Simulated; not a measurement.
Band-structure calculation, with input and output: ZnSnO3

The run: band-structure calculation of ZnSnO3 (R3c, 10 atoms in the cell). Method and program: DFT, r2SCAN, plane waves, PAW, no spin polarisation.

The structure derives from a Materials Project entry. The geometry comes from this level: r2SCAN. Figures and captions count atoms from 1; the log counts them from 0 in places.

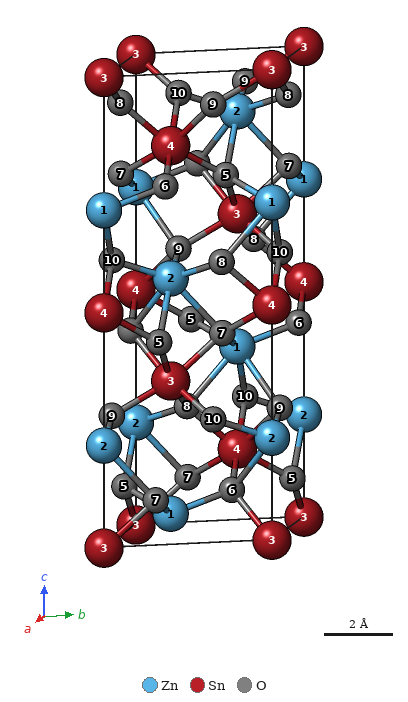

Figure 1. The structure as given in the input (ball-and-stick view of the cell 3 times as large as that of the calculation, set on its symmetry axes, seen slightly off an axis; atoms are numbered from 1 in the order of the input).

Key numbers

| quantity | value |
| --- | --- |
| outcome | converged |
| space group (tolerance 0.01 Å) | R3c (161) |
| electrons treated | 88 |
| free energy | −22141.9606 eV |
| Fermi energy | 8.874 eV |
| gap on the k-point mesh | 2.00 eV |
| pressure | 0.01 GPa |
| largest force (length of the vector) | 0.001 eV/Å |
| hardware | 4 threads of Intel Xeon @ 2.50GHz (Skylake/Cascade Lake), 189 GiB of memory available, shared host |
| wall time | 28 s (CPU time 86 s) |
| peak memory | 0.84 GiB |

Input file
```yaml
crystal:
  lattice:
    - [2.6348603162, 1.5212373129, 4.6736454744]
    - [-2.6348603162, 1.5212373129, 4.6736454744]
    - [0.0, -3.0424746257, 4.6736454744]
  atoms:
    - { symbol: Zn, position: [0.2836144427, 0.2836144427, 0.2836144427] }
    - { symbol: Zn, position: [0.7836144427, 0.7836144427, 0.7836144427] }
    - { symbol: Sn, position: [0.00147046, 0.00147046, 0.00147046] }
    - { symbol: Sn, position: [0.50147046, 0.50147046, 0.50147046] }
    - { symbol: O, position: [0.892350794, 0.2141906044, 0.6069726989] }
    - { symbol: O, position: [0.6069726989, 0.892350794, 0.2141906044] }
    - { symbol: O, position: [0.2141906044, 0.6069726989, 0.892350794] }
    - { symbol: O, position: [0.1069726989, 0.7141906044, 0.392350794] }
    - { symbol: O, position: [0.7141906044, 0.392350794, 0.1069726989] }
    - { symbol: O, position: [0.392350794, 0.1069726989, 0.7141906044] }
kpoints:
  mp_grid: { grid: [6, 6, 6] }
  band_path:
    path:
      - [0.0, 0.0, 0.0]
      - [-0.5, -0.5, -0.5]
      - [-0.5, -0.2372969826, -0.7627030174]
      - [-0.2372969826, 0.2372969826, -0.5]
      - [0.0, 0.0, -0.5]
      - [0.0, 0.3686484913, -0.3686484913]
      - [-0.3686484913, 0.0, -0.6313515087]
      - [-0.5, 0.0, -0.5]
      - [-0.005208, -0.005208, -0.005208]
    npoints: 1
hamiltonian:
  xc: r2scan
scf:
  occupations: { method: fixed }
  n_extra_bands: 6
output:
  forces: true
  stress: true
  eigenvalues: true
```

Launched with:
```bash
dft run input.yaml --threads 4 --pin off --max-ram 6451MiB --backend cpu --events-out ev --progress --plain --runs-dir out
```

Output
```
scf.n_extra_bands = 6 over 44 filled bands (N_el = 88.0): the run solves 50 bands
Engine: dft, x86_64-unknown-linux-gnu
Pseudopotentials: kind: paw
Pseudopotential: Zn, paw, valence charge 12, recommended cutoff 500 eV (meta_gga), Zn.paw
Pseudopotential: Sn, paw, valence charge 14, recommended cutoff 500 eV (meta_gga), Sn.paw
Pseudopotential: O, paw, valence charge 6, recommended cutoff 500 eV (meta_gga), O.paw
Functional definition: r2SCAN
  parameter k0 = 0.174
  parameter k1 = 0.065
  parameter a1 = 4.9479
  exchange = r2scan_x(k0 = k0, k1 = k1, a1 = a1)
  correlation = r2scan_c
Crystal: 10 atoms, lattice volume = 112.399 Å³
Basis set: ecut = 500 eV, 2837 PW (Γ), exchange–correlation on 180×180×180 points (64 copies of the dense FFT grid, shifted against one another)
Bands: 50, of which v1, the nominal top of the filled ones, is band 44 counted from 1 (43 counted from 0)
Symmetry: 6 space group operations
Space group: R3c (ITA 161), of the structure as read, at distance tolerance 4.8e-5 Å
k-points: 32 of 216 (time reversal used)
Non-local potential: Zn, projectors of the file, l = 0: 2, l = 1: 2, l = 2: 3, l = 3: 1
Non-local potential: Sn, projectors of the file, l = 0: 2, l = 1: 2, l = 2: 2, l = 3: 2
Non-local potential: O, projectors of the file, l = 0: 2, l = 1: 2, l = 2: 1
PAW form: soft (Blöchl's): semilocal exchange-correlation on the pseudo side does not see the compensation charge
PAW frozen core: Zn, regenerated for the run's functional (the file was generated under x = pbe(κ = 0.804, μ = 0.2195149727645171), c = pbe(β = 0.06672455060314922))
PAW frozen core: Sn, regenerated for the run's functional (the file was generated under x = pbe(κ = 0.804, μ = 0.2195149727645171), c = pbe(β = 0.06672455060314922))
PAW frozen core: O, regenerated for the run's functional (the file was generated under x = pbe(κ = 0.804, μ = 0.2195149727645171), c = pbe(β = 0.06672455060314922))
PAW one-centre angular grid: Zn, 590 points (default); XC on 261 of its mesh's 2673 points in the sphere
PAW one-centre angular grid: Sn, 590 points (default); XC on 249 of its mesh's 2787 points in the sphere
PAW one-centre angular grid: O, 302 points (default); XC on 160 Gauss nodes
Initial density: superposition of atomic densities (neutral atoms: chi_scale 0, normalization atom), corrected by the library's trained network
Initial wavefunctions: pseudopotential atomic-orbital guess
Functional: x = r2scan, c = r2scan; τ floored in thin density (d = 2e-4 eV/Å³)
SCF iter   1: F=—  HF=-22141.833587 eV  |F-HF|=—  |Δ(HF+E_count)|=         —  Δρ=1.57e-2  dr2=1.56e-1  dr2_τ=3.58e-1  ethr=1.77e-3  ⟨swp⟩=4.8  Hψ=5728  notcnv=0  defer=122
preconditioner: auto → Resta (q_TF=auto, 2.619 Å⁻¹)  ε∞=4.9  [insulator: Δε(μ)=2.094 eV  Ē_g=16.583 eV  n_scr=26 (ndim 8)  ℏωp=32.9 eV  f_vac=0.014  ε∞_Penn≈4.9]
SCF iter   2: F=—  HF=-22141.965785 eV  |F-HF|=—  |Δ(HF+E_count)|=   1.32e-1  Δρ=6.17e-3  dr2=2.82e-2  dr2_τ=1.54e-3  ethr=1.77e-4  ⟨swp⟩=2.0  Hψ=2912  notcnv=0  defer=124
SCF iter   3: F=—  HF=-22141.961968 eV  |F-HF|=—  |Δ(HF+E_count)|=   3.82e-3  Δρ=4.25e-3  dr2=1.01e-2  dr2_τ=5.55e-4  ethr=3.20e-5  ⟨swp⟩=2.0  Hψ=2451  notcnv=0  defer=127
SCF iter   4: F=—  HF=-22141.960424 eV  |F-HF|=—  |Δ(HF+E_count)|=   1.54e-3  Δρ=5.05e-4  dr2=2.36e-4  dr2_τ=6.65e-5  ethr=1.15e-5  ⟨swp⟩=2.0  Hψ=2367  notcnv=0  defer=128
SCF iter   5: F=—  HF=-22141.960515 eV  |F-HF|=—  |Δ(HF+E_count)|=   9.06e-5  Δρ=2.22e-4  dr2=2.79e-5  dr2_τ=3.55e-6  ethr=2.69e-7  ⟨swp⟩=2.3  Hψ=2580  notcnv=0  defer=127
SCF iter   6: F=—  HF=-22141.960634 eV  |F-HF|=—  |Δ(HF+E_count)|=   1.20e-4  Δρ=5.50e-5  dr2=4.04e-6  dr2_τ=1.60e-7  ethr=3.17e-8  ⟨swp⟩=2.0  Hψ=2449  notcnv=0  defer=68
SCF iter   7: F=—  HF=-22141.960634 eV  |F-HF|=—  |Δ(HF+E_count)|=   5.76e-7  Δρ=1.29e-5  dr2=1.64e-7  dr2_τ=1.21e-8  ethr=4.59e-9  ⟨swp⟩=2.0  Hψ=2828  notcnv=0  defer=68
SCF iter   8: F=-22141.960634 eV  HF=-22141.960634 eV  |F-HF|=2.15e-10  |Δ(HF+E_count)|=   2.56e-8  Δρ=3.76e-6  dr2=1.66e-8  dr2_τ=5.44e-10  ethr=1.14e-10  ⟨swp⟩=13.1  Hψ=7834  notcnv=0
SCF 1 converged in 8 iterations: F = -22141.960634 eV  dr2 = 1.66e-8
  greatest PAW one-centre occupation: 0.996 electrons in one spin orbital (limit 2), on the Sn atom at site 3 (counted from 0), in its partial waves of l = 2
```

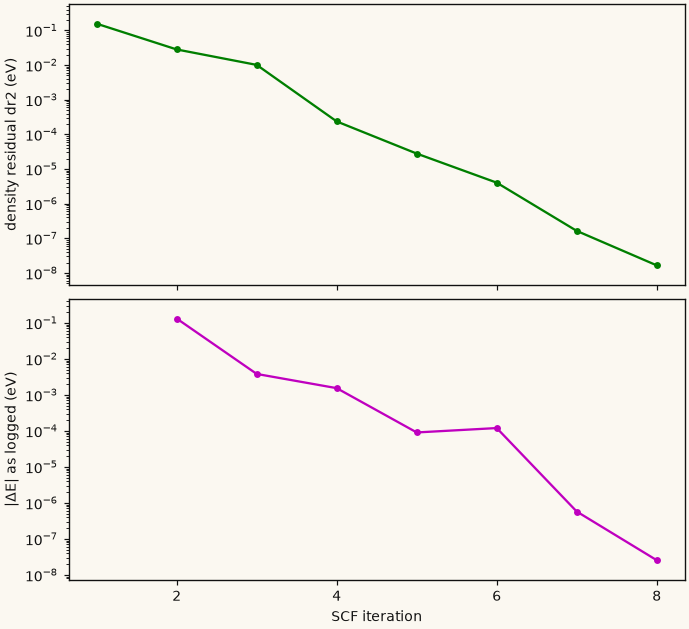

Figure 2. Convergence of the self-consistent field: density residual dr2 and size of the energy change against the SCF iteration. The residual falls at every step.

```
NSCF: frozen V_eff on 9 k-points
SCF converged after 8 iterations
Free energy (F): -22141.960634 eV
Harris-Foulkes:  -22141.960634 eV  (|F-HF|=2.15e-10)
Internal energy: -22141.960634 eV  (E = F + TS)
E sigma→0 (E₀):  -22141.960634 eV
Fermi energy:    8.873827 eV
--- Per-component energies (eV) ---
  E_band       = -26.706005
  E_kinetic    = 1699.910620
  E_local      = -6431.049648  (includes V_loc(G=0)·N_el)
  E_nonlocal   = 1476.587923
  E_hartree    = 2970.038668
  E_xc         = -1429.193166
  E_vxc        = -938.811810  (∫ρ·V_xc dr)
  E_paw        = -13017.729165  (= ΣΔE_a)
  E_vpaw       = -1831.514323  (= ΣTr[D̂ρ^β])
  E_aug_tail   = 0.006325  (compensation charges beyond the density's cutoff)
  E_vtau       = 58.083624  (kinetic-family band-sum trace: ∫τ·v_τ [+ j·A + Jᵃ·Aᵃ] dr)
  E_ewald      = -7411.445948
  E_core_change = 0.913757  (= ΣΔE_core)
  E_smearing   = -0.000000  (= −TS)
  E_closure    = 0.000000  (closes the sum)
  Σ components = -22141.960634   (vs F -22141.960634, Δ=0.00e0)
--- Forces (eV/Å), atoms counted from 1 ---
  atom   1  Zn     0.00000000    -0.00000000    -0.00046552
  atom   2  Zn    -0.00000000    -0.00000000    -0.00046552
  atom   3  Sn    -0.00000000    -0.00000000    -0.00149558
  atom   4  Sn     0.00000000    -0.00000000    -0.00149558
  atom   5  O     -0.00071501     0.00049321     0.00065253
  atom   6  O     -0.00006963    -0.00086582     0.00065253
  atom   7  O      0.00078464     0.00037261     0.00065253
  atom   8  O     -0.00078464     0.00037261     0.00065253
  atom   9  O      0.00071501     0.00049321     0.00065253
  atom  10  O      0.00006963    -0.00086582     0.00065253
  max |Σ_I F_I| component: 7.02e-6 eV/Å
--- Stress (GPa, compression-positive) ---
        0.012264       0.000000      -0.000000
        0.000000       0.012264      -0.000000
       -0.000000      -0.000000       0.005444
  P = ⅓ Tr σ = 0.0100 GPa (0.100 kbar)
--- Band table (eV; the first three rows and the last of 32) ---
  k-point 0: bands = ["-12.5111", "-12.5111", "-11.7106", "-11.7106", "-11.6048", "-11.5592", "-11.5592", "-11.5061", "-11.4789", "-11.4789", "-10.7062", "-8.9993", "-8.9884", "-8.9884", "-7.4227", "-7.4227", "0.5958", "3.1596", "3.1596", "3.9455", "3.9511", "3.9511", "4.0439", "4.5850", "4.5850", "4.5937", "4.6581", "4.6581", "4.9523", "4.9523", "4.9546", "5.5835", "5.6542", "5.9358", "5.9358", "7.7156", "7.7156", "8.0641", "8.0641", "8.2836", "8.2836", "8.2947", "8.8738", "8.8738", "10.8722", "15.4101", "15.9203", "17.3428", "18.2540", "18.2540"]
  k-point 1: bands = ["-12.4735", "-12.4725", "-11.7992", "-11.7887", "-11.5825", "-11.5541", "-11.5495", "-11.5096", "-11.4866", "-11.4845", "-10.5990", "-9.1089", "-8.8847", "-8.8749", "-7.5481", "-7.5196", "0.7418", "2.8696", "3.2696", "3.8897", "3.8987", "4.0063", "4.0428", "4.3510", "4.3972", "4.6056", "4.7351", "4.7547", "4.9732", "5.1476", "5.2220", "5.5997", "5.9203", "6.2090", "6.3432", "7.1402", "7.5563", "7.6370", "7.9595", "8.0941", "8.2966", "8.4203", "8.7123", "8.8205", "11.6555", "15.6782", "15.7606", "16.9241", "17.8503", "18.4221"]
  k-point 2: bands = ["-12.3624", "-12.3606", "-11.9838", "-11.9743", "-11.5589", "-11.5404", "-11.5341", "-11.5202", "-11.5021", "-11.4971", "-10.2967", "-9.4308", "-8.6147", "-8.5644", "-7.8623", "-7.7873", "1.1437", "2.2882", "3.5728", "3.7730", "3.7784", "4.0006", "4.0966", "4.3968", "4.4470", "4.5628", "4.7792", "4.8152", "5.0269", "5.1455", "5.4805", "5.9560", "6.0304", "6.4964", "6.7762", "6.8448", "7.2175", "7.2635", "7.7565", "7.8164", "8.2492", "8.3174", "8.5752", "8.7001", "13.0054", "15.2663", "15.6610", "16.7319", "17.6176", "18.2764"]
  k-point 31: bands = ["-12.1759", "-12.1759", "-12.1759", "-12.1759", "-11.5672", "-11.5672", "-11.5153", "-11.5153", "-11.5153", "-11.5153", "-9.9299", "-9.9299", "-8.1788", "-8.1788", "-8.1788", "-8.1788", "2.2046", "2.2046", "3.8974", "3.8974", "3.8974", "3.8974", "4.1337", "4.1337", "4.4490", "4.4490", "4.4490", "4.4490", "5.6334", "5.6334", "5.6334", "5.6334", "5.6809", "5.6809", "6.4373", "6.4373", "7.3320", "7.3320", "7.3320", "7.3320", "8.5928", "8.5928", "8.5928", "8.5928", "13.9812", "13.9812", "16.8833", "16.8833", "18.2723", "18.2723"]
```

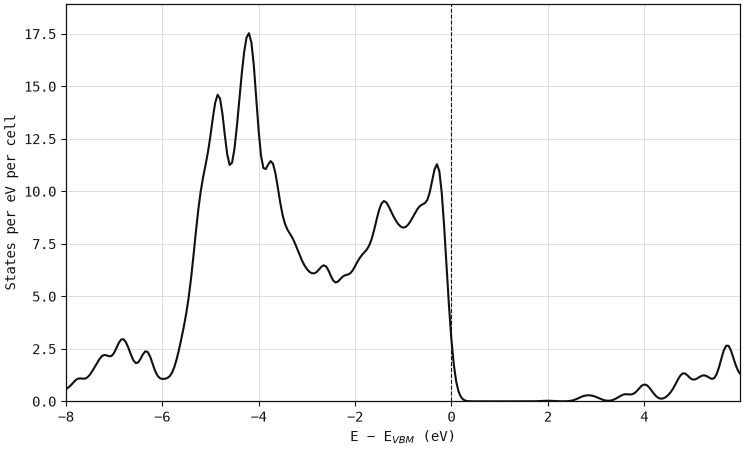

Figure 3. Density of states (the curve is built from the levels of the k mesh with Gaussians 0.3 eV wide, which also blur the band edges), with energies from the valence-band top. There is a gap of 2.00 eV on the k-point mesh. Small ripples come from the finite k-point mesh.
